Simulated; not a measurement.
**Geometry relaxation, with input and output: Al23MoO36 (part 2 of 3)**

Al23MoO36 (defect cell, 60 atoms in the cell); DFT PBE, scalar-relativistic, plane waves, PAW, spin-polarised; cutoff 420 eV, 2×2×1 k-mesh, Gaussian smearing of 0.05 eV, collinear spins. The structure derives from a Materials Project entry.

Log, continued
```
SCF iter   1: F=—  HF=-37825.800226 eV  |F-HF|=—  |Δ(HF+E_count)|=         —  Δρ=4.06e-3 (↑3.46e-3 ↓4.06e-3)  dr2=1.85e-1  dr2_m=2.28e-2  M=3.000 μB ∫|m|=3.146 μB  β_m=0.65  ethr=6.66e-4  ⟨swp⟩=4.4  Hψ=3705  notcnv=0  defer=458
preconditioner: auto → Resta (q_TF=auto, 2.472 Å⁻¹)  ε∞=3.7  [insulator: Δε(μ)=1.775 eV  Ē_g=16.593 eV  σ=0.050 eV  W_gap=1.00  n_scr=140 (ndim 8)  ℏωp=27.3 eV  f_vac=0.000  D(μ)=0.00/eV (n_scr^D=0)  ε∞_Penn≈3.7]
spin=Collinear: Resta preconditioning applied to the charge; magnetization (m = ρ↑ − ρ↓) channel mixes plain (no charge-response kernel on spin).
SCF iter   2: F=—  HF=-37825.787255 eV  |F-HF|=—  |Δ(HF+E_count)|=   1.30e-2  Δρ=1.63e-3 (↑1.51e-3 ↓1.63e-3)  dr2=3.39e-2  dr2_m=4.27e-3  M=3.000 μB ∫|m|=3.139 μB  β_m=0.65  ethr=6.20e-5  ⟨swp⟩=3.0  Hψ=2873  notcnv=0  defer=454
SCF iter   3: F=—  HF=-37825.790790 eV  |F-HF|=—  |Δ(HF+E_count)|=   3.53e-3  Δρ=4.51e-4 (↑4.51e-4 ↓3.89e-4)  dr2=3.16e-3  dr2_m=1.02e-4  M=3.000 μB ∫|m|=3.136 μB  β_m=0.68  ethr=1.13e-5  ⟨swp⟩=2.0  Hψ=2919  notcnv=0  defer=454
SCF iter   4: F=—  HF=-37825.790453 eV  |F-HF|=—  |Δ(HF+E_count)|=   3.37e-4  Δρ=1.74e-4 (↑1.74e-4 ↓1.68e-4)  dr2=5.16e-4  dr2_m=9.28e-6  M=3.000 μB ∫|m|=3.135 μB  β_m=0.74  ethr=1.06e-6  ⟨swp⟩=2.0  Hψ=2553  notcnv=0  defer=454
SCF iter   5: F=—  HF=-37825.790343 eV  |F-HF|=—  |Δ(HF+E_count)|=   1.10e-4  Δρ=6.02e-5 (↑6.02e-5 ↓5.26e-5)  dr2=4.28e-5  dr2_m=1.32e-6  M=3.000 μB ∫|m|=3.135 μB  β_m=0.72  ethr=1.73e-7  ⟨swp⟩=2.0  Hψ=2664  notcnv=0  defer=454
SCF iter   6: F=-37825.790356 eV  HF=-37825.790403 eV  |F-HF|=4.63e-5  |Δ(HF+E_count)|=   6.01e-5  Δρ=4.48e-5 (↑4.48e-5 ↓3.91e-5)  dr2=5.47e-5  dr2_m=4.15e-7  M=3.000 μB ∫|m|=3.136 μB  ethr=1.43e-8  ⟨swp⟩=1.0  Hψ=4616  notcnv=0
SCF 3 converged in 6 iterations: F = -37825.790356 eV  dr2 = 5.47e-5
relax step   3: F+E_penalty+E_count = -37825.79035640 eV  Δ(F+E_penalty+E_count) = -2.670e-1 eV  max|allowed force component| = 2.787e-1 eV/Å  Δτ_max = 0.0815 Å  (6 SCF iters, dr2 threshold 1.00e-4 eV, accepted)
SCF iter   1: F=—  HF=-37825.813825 eV  |F-HF|=—  |Δ(HF+E_count)|=         —  Δρ=7.97e-4 (↑7.97e-4 ↓7.00e-4)  dr2=1.87e-2  dr2_m=8.54e-4  M=3.000 μB ∫|m|=3.134 μB  β_m=0.65  ethr=3.37e-5  ⟨swp⟩=3.8  Hψ=3336  notcnv=0  defer=453
preconditioner: auto → Resta (q_TF=auto, 2.472 Å⁻¹)  ε∞=3.7  [insulator: Δε(μ)=1.777 eV  Ē_g=16.598 eV  σ=0.050 eV  W_gap=1.00  n_scr=140 (ndim 8)  ℏωp=27.3 eV  f_vac=0.000  D(μ)=0.00/eV (n_scr^D=0)  ε∞_Penn≈3.7]
spin=Collinear: Resta preconditioning applied to the charge; magnetization (m = ρ↑ − ρ↓) channel mixes plain (no charge-response kernel on spin).
SCF iter   2: F=—  HF=-37825.810252 eV  |F-HF|=—  |Δ(HF+E_count)|=   3.57e-3  Δρ=3.57e-4 (↑3.57e-4 ↓3.05e-4)  dr2=3.47e-3  dr2_m=1.61e-4  M=3.000 μB ∫|m|=3.134 μB  β_m=0.65  ethr=6.25e-6  ⟨swp⟩=2.8  Hψ=3134  notcnv=0  defer=453
SCF iter   3: F=—  HF=-37825.809668 eV  |F-HF|=—  |Δ(HF+E_count)|=   5.84e-4  Δρ=1.07e-4 (↑1.07e-4 ↓1.02e-4)  dr2=2.41e-4  dr2_m=2.91e-6  M=3.000 μB ∫|m|=3.134 μB  β_m=0.66  ethr=1.16e-6  ⟨swp⟩=2.0  Hψ=2868  notcnv=0  defer=453
SCF iter   4: F=—  HF=-37825.809621 eV  |F-HF|=—  |Δ(HF+E_count)|=   4.71e-5  Δρ=4.93e-5 (↑4.93e-5 ↓4.79e-5)  dr2=4.05e-5  dr2_m=3.70e-7  M=3.000 μB ∫|m|=3.134 μB  β_m=0.73  ethr=8.07e-8  ⟨swp⟩=2.5  Hψ=2335  notcnv=0  defer=453
SCF iter   5: F=—  HF=-37825.809621 eV  |F-HF|=—  |Δ(HF+E_count)|=   1.03e-7  Δρ=1.46e-5 (↑1.46e-5 ↓1.39e-5)  dr2=3.32e-6  dr2_m=3.55e-8  M=3.000 μB ∫|m|=3.134 μB  β_m=0.74  ethr=1.35e-8  ⟨swp⟩=2.8  Hψ=2972  notcnv=0  defer=453
SCF iter   6: F=-37825.809622 eV  HF=-37825.809623 eV  |F-HF|=1.55e-6  |Δ(HF+E_count)|=   2.06e-6  Δρ=8.30e-6 (↑8.23e-6 ↓8.30e-6)  dr2=2.03e-6  dr2_m=1.22e-8  M=3.000 μB ∫|m|=3.134 μB  ethr=1.11e-9  ⟨swp⟩=1.5  Hψ=4612  notcnv=0
SCF 4 converged in 6 iterations: F = -37825.809622 eV  dr2 = 2.03e-6
relax step   4: F+E_penalty+E_count = -37825.80962156 eV  Δ(F+E_penalty+E_count) = -1.927e-2 eV  max|allowed force component| = 9.943e-2 eV/Å  Δτ_max = 0.0172 Å  (6 SCF iters, dr2 threshold 4.85e-6 eV, accepted)
SCF iter   1: F=—  HF=-37825.813768 eV  |F-HF|=—  |Δ(HF+E_count)|=         —  Δρ=2.62e-4 (↑2.62e-4 ↓2.60e-4)  dr2=2.90e-3  dr2_m=2.35e-5  M=3.000 μB ∫|m|=3.135 μB  β_m=0.65  ethr=8.19e-6  ⟨swp⟩=2.9  Hψ=3280  notcnv=0  defer=456
preconditioner: auto → Resta (q_TF=auto, 2.472 Å⁻¹)  ε∞=3.7  [insulator: Δε(μ)=1.775 eV  Ē_g=16.597 eV  σ=0.050 eV  W_gap=1.00  n_scr=140 (ndim 8)  ℏωp=27.3 eV  f_vac=0.000  D(μ)=0.00/eV (n_scr^D=0)  ε∞_Penn≈3.7]
spin=Collinear: Resta preconditioning applied to the charge; magnetization (m = ρ↑ − ρ↓) channel mixes plain (no charge-response kernel on spin).
SCF iter   2: F=—  HF=-37825.813104 eV  |F-HF|=—  |Δ(HF+E_count)|=   6.64e-4  Δρ=9.64e-5 (↑9.64e-5 ↓9.53e-5)  dr2=4.26e-4  dr2_m=3.93e-6  M=3.000 μB ∫|m|=3.135 μB  β_m=0.61  ethr=9.70e-7  ⟨swp⟩=3.0  Hψ=2854  notcnv=0  defer=453
SCF iter   3: F=—  HF=-37825.812980 eV  |F-HF|=—  |Δ(HF+E_count)|=   1.24e-4  Δρ=3.15e-5 (↑3.15e-5 ↓3.07e-5)  dr2=3.85e-5  dr2_m=1.64e-7  M=3.000 μB ∫|m|=3.134 μB  β_m=0.60  ethr=1.42e-7  ⟨swp⟩=2.0  Hψ=2496  notcnv=0  defer=453
SCF iter   4: F=—  HF=-37825.812970 eV  |F-HF|=—  |Δ(HF+E_count)|=   1.06e-5  Δρ=1.50e-5 (↑1.50e-5 ↓1.48e-5)  dr2=5.21e-6  dr2_m=1.08e-8  M=3.000 μB ∫|m|=3.134 μB  β_m=0.77  ethr=1.29e-8  ⟨swp⟩=2.0  Hψ=2187  notcnv=0  defer=453
SCF iter   5: F=—  HF=-37825.812969 eV  |F-HF|=—  |Δ(HF+E_count)|=   1.33e-6  Δρ=5.76e-6 (↑5.76e-6 ↓5.70e-6)  dr2=4.53e-7  dr2_m=6.13e-10  M=3.000 μB ∫|m|=3.134 μB  β_m=0.73  ethr=1.74e-9  ⟨swp⟩=3.0  Hψ=3069  notcnv=0  defer=453
SCF iter   6: F=—  HF=-37825.812969 eV  |F-HF|=—  |Δ(HF+E_count)|=   1.36e-8  Δρ=1.84e-6 (↑1.84e-6 ↓1.80e-6)  dr2=4.61e-8  dr2_m=2.40e-10  M=3.000 μB ∫|m|=3.135 μB  β_m=0.77  ethr=1.51e-10  ⟨swp⟩=2.1  Hψ=2709  notcnv=0  defer=453
SCF iter   7: F=-37825.812969 eV  HF=-37825.812969 eV  |F-HF|=9.90e-9  |Δ(HF+E_count)|=   1.16e-8  Δρ=8.66e-7 (↑8.36e-7 ↓8.66e-7)  dr2=1.39e-8  dr2_m=2.29e-11  M=3.000 μB ∫|m|=3.135 μB  ethr=1.54e-11  ⟨swp⟩=1.0  Hψ=4350  notcnv=0
SCF 5 converged in 7 iterations: F = -37825.812969 eV  dr2 = 1.39e-8
relax step   5: F+E_penalty+E_count = -37825.81296857 eV  Δ(F+E_penalty+E_count) = -3.347e-3 eV  max|allowed force component| = 1.947e-2 eV/Å  Δτ_max = 0.0071 Å  (7 SCF iters, accepted)
```

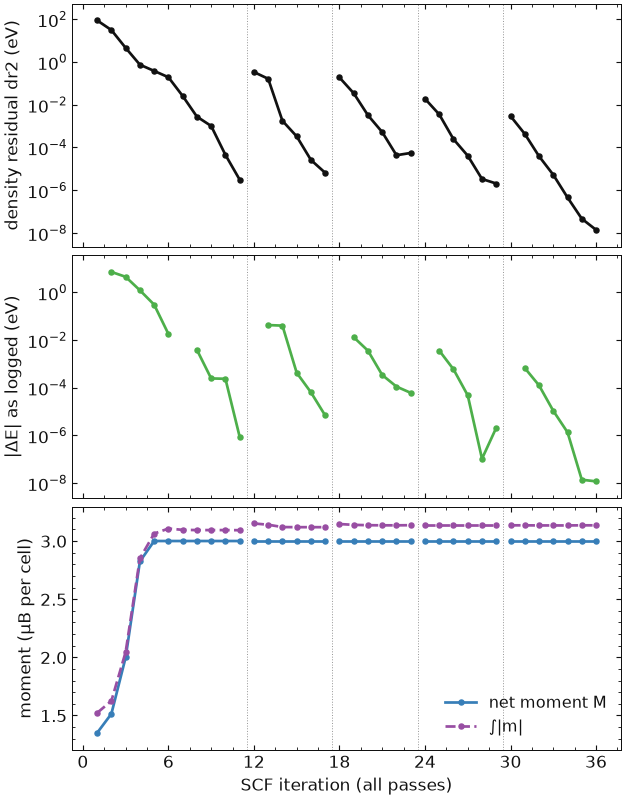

Figure 1. Convergence of the self-consistent field: density residual dr2, size of the energy change and magnetic moment against the SCF iteration. The dotted lines part the SCF passes of the relaxation: geometry steps, rejected trials and re-solves on a re-selected basis. The 5 passes take 6 to 11 iterations each, 36 in all. The net moment goes from 1.4 to 3.0 μB per cell.

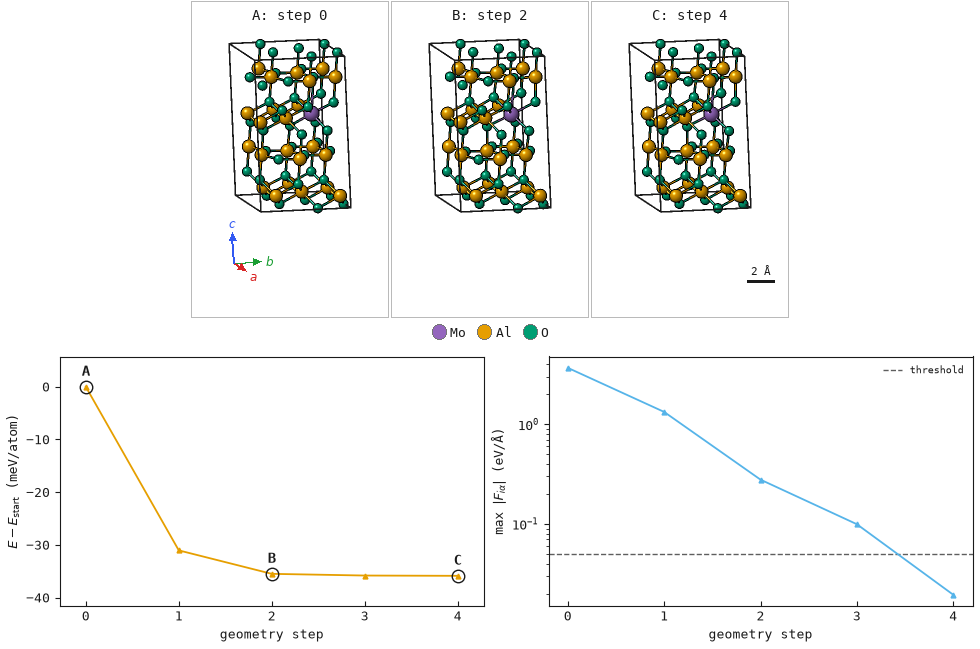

Figure 2. Frames of the relaxation (ball-and-stick view of the cell of the calculation (origin shifted), seen slightly off an axis) above the curves, on which the letters mark them (the first geometry is step 0 here and step 1 in the log).

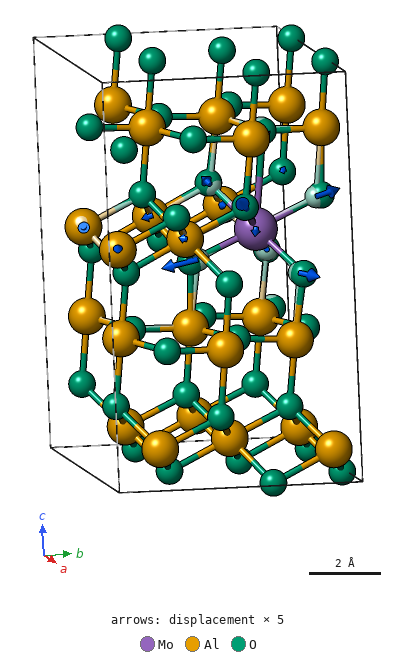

Figure 3. Start (faint) and end (solid) with the displacements as blue arrows, magnified 5 times (ball-and-stick view of the cell of the calculation (origin shifted), seen slightly off an axis). The energy falls by 35.9 meV per atom in 4 geometry steps. Largest force component: 3.7 eV/Å at the start, 0.019 eV/Å at the end. The largest move is that of O47, 0.22 Å. By element the largest moves are O 0.22 Å, Al 0.09 Å, Mo 0.06 Å. The lattice vectors keep their values. Distances before and after: Mo1–O51 1.928 → 2.120 Å, Mo1–O42 1.919 → 2.101 Å, Mo1–O47 1.931 → 2.108 Å, Mo1–O50 1.943 → 2.109 Å. Among the angles that change: O42–Al2–O49 79.1° → 88.4°, O47–Al9–O50 77.5° → 86.6°, Mo1–O42–Al18 121.3° → 112.5°. (Atoms are counted from 1 in the order of the input.)

```
SCF converged after 7 iterations
Magnetization: 3.0000 μB (151.0000 up, 148.0000 down)
Absolute magnetization: 3.1444 μB (∫|ρ↑−ρ↓|, with the PAW one-centre terms)
Spin contamination: 0.0089 ħ² per cell (⟨S²⟩ above its minimum at these occupations)
Per-site moments (μB) at R_I (Å): [(1.6428153446225933, 0.8666036291095336), (0.005133522321642673, 0.7935055309862589), (0.002870031664380895, 0.7947225445477407), (-1.1162603042439989e-6, 0.8087520180919539), (0.00292431905271349, 0.796246354065892), (-5.9957641357505714e-6, 0.8066885513907611), (0.0029287859045162893, 0.7983653375920633), (2.266867911262977e-6, 0.8061074186660501), (0.002995774985625279, 0.8010535430349176), (2.4780432928914116e-5, 0.8015872840093782), (-3.4839441599204423e-6, 0.8064323831039162), (3.505387440576055e-5, 0.8047667301503416), (0.0007460997698535381, 0.7149751640378127), (0.0007380296740559663, 0.7147826731395366), (0.0006810964179485448, 0.713571073753346), (0.00096225641335571, 0.7145904910286297), (6.730511969586239e-5, 0.7134507037580651), (0.0009584597263098644, 0.7143917685441178), (1.2194059969235165e-5, 0.7133195393047801), (2.9010549689499083e-5, 0.7118903823342518), (3.947580732934185e-5, 0.7134980019694634), (0.00015765892039917877, 0.7141366065789313), (0.0009386212518535259, 0.7159773676642378), (0.00029482941288964747, 0.7161387006129799), (0.012902889553032995, 0.7196204487178829), (0.0007763327312743623, 0.7140577392424898), (0.0004256906958898182, 0.7133195393047801), (0.0008915640456423503, 0.7118903823342518), (0.0004955683502463822, 0.7134507037580651), (0.002081296492157289, 0.7143968954439953), (0.000489099821427958, 0.714012987500626), (0.00044322033526966135, 0.712571261455298), (0.0004629182983256904, 0.7140717459999197), (0.00024144525842447875, 0.7133037164621635), (0.0022134788689239346, 0.7151088848793448), (0.0023159318930532787, 0.7151944125924177), (0.0002859506910209633, 0.7858832996101209), (0.0002474636560182821, 0.7877920533670104), (0.00024297274251404696, 0.7862645769992713), (0.02131566329344913, 0.7967015257979498), (9.448604559101689e-5, 0.7935193542111163), (0.021046199567708077, 0.7958010024685997), (7.999751503902304e-5, 0.7936822632349759), (0.0018139858478008874, 0.7941078388662342), (0.0001017510027739162, 0.7968325238243616), (0.0020493470544514793, 0.7864449887044682), (0.018155212513338206, 0.7927350667970381), (0.002652992548200615, 0.7799894827690421), (0.02152716869976872, 0.7935055309862589), (0.021328298827294805, 0.7942935279274164), (0.019303203665032652, 0.7994707093002612), (-1.9437271154217275e-5, 0.7967842529798352), (0.003729288644873366, 0.7952578028720707), (5.268131082167671e-5, 0.800866884200363), (0.0011680080165282023, 0.7947225445477407), (5.356599238186302e-5, 0.8015872840093782), (0.0024567398967554515, 0.796246354065892), (0.00015368129332198993, 0.8066885513907611), (2.1419055287332898e-5, 0.7987960924216633), (0.00036246875540661157, 0.8056626348953198)]
Free energy (F): -37825.812969 eV
Harris-Foulkes:  -37825.812969 eV  (|F-HF|=9.90e-9)
Internal energy: -37825.812969 eV  (E = F + TS)
E sigma→0 (E₀):  -37825.812969 eV
Fermi energy:    11.437053 eV
--- Per-component energies (eV) ---
  E_band       = 128.286713
  E_kinetic    = 7511.956909
  E_local      = -13895.091411  (includes V_loc(G=0)·N_el)
  E_nonlocal   = 2092.182549
  E_hartree    = 5169.357818
  E_xc         = -3818.887356
  E_vxc        = -4372.857063  (∫ρ·V_xc dr)
  E_paw        = -19670.395186  (= ΣΔE_a)
  E_vpaw       = -1546.712569  (= ΣTr[D̂ρ^β])
  E_aug_tail   = 0.091323  (compensation charges beyond the density's cutoff)
  E_ewald      = -15215.027615
  E_smearing   = -0.000000  (= −TS)
  E_closure    = 0.000000  (closes the sum)
  Σ components = -37825.812969   (vs F -37825.812969, Δ=0.00e0)
```

The run behind this (60 atoms in its input) took 1.8 min on 4 threads of Arm Neoverse V1, with a peak memory of 2.5 GiB. Launch command: `dft run input.yaml --threads 4 --pin off --max-ram 10240MiB --backend cpu --events-out ev --progress --plain --runs-dir out`. The host was shared, so the time is rough. The program was a development build.
